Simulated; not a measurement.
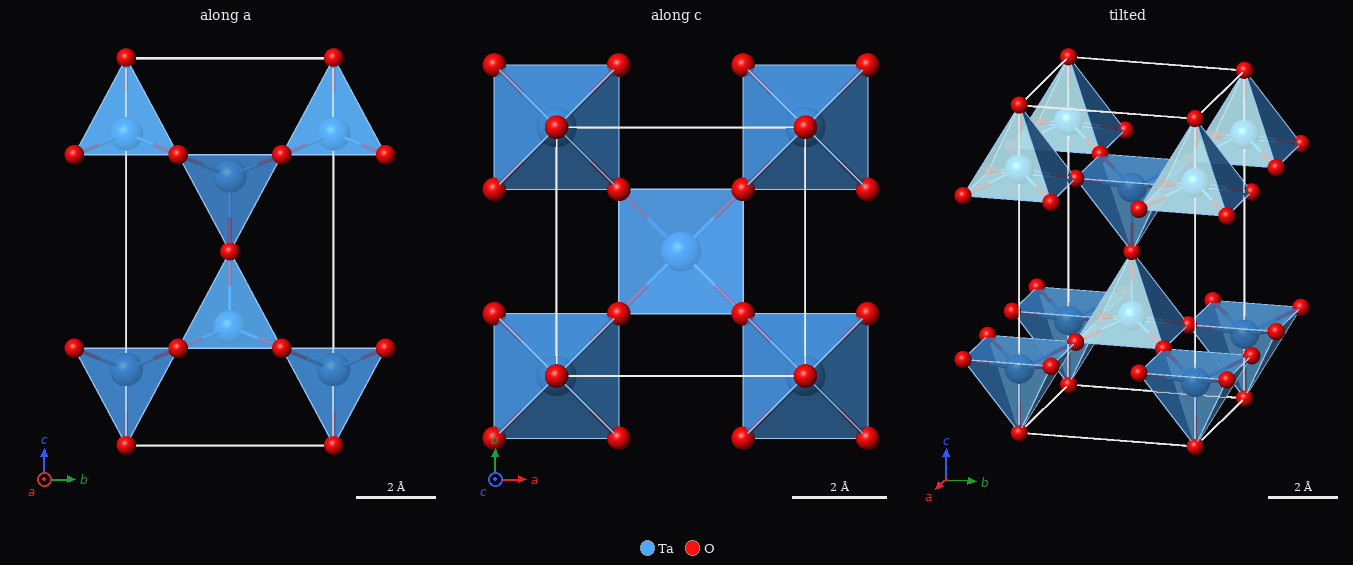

We look at a polyhedral model of the crystal along the a axis, along the c axis and slightly off an axis. The conventional unit cell is outlined; an atom on or near a face, edge or corner is repeated at each equivalent position. A few atoms beyond the faces are included.

- Formula: Ta$_{2}$O$_{5}$.
- Space group I4/mmm (No. 139), lattice body-centred tetragonal.
- The cell holds 14 atoms (4 Ta, 10 O), Z = 2.
- Ta is linked to five O at about 1.9 Å. O is coordinated by two Ta in a linear arrangement at about 1.9 Å.
- The bonds build a three-dimensional framework.

It derives from a structure listed in the Materials Project. It was relaxed at fixed volume with DFT r2SCAN, scalar-relativistic, plane waves, PAW.

At this level of theory the cell isn't at rest (stretched, at -8 GPa), so its distances can differ from those at equilibrium, the more so the softer the solid.

The r2SCAN fixed-volume relaxation behind this (7 atoms in its input) took 25 s (wall time) on 2 threads of AMD EPYC 9R45 (Zen 5). The host was shared, and the program was a development build.
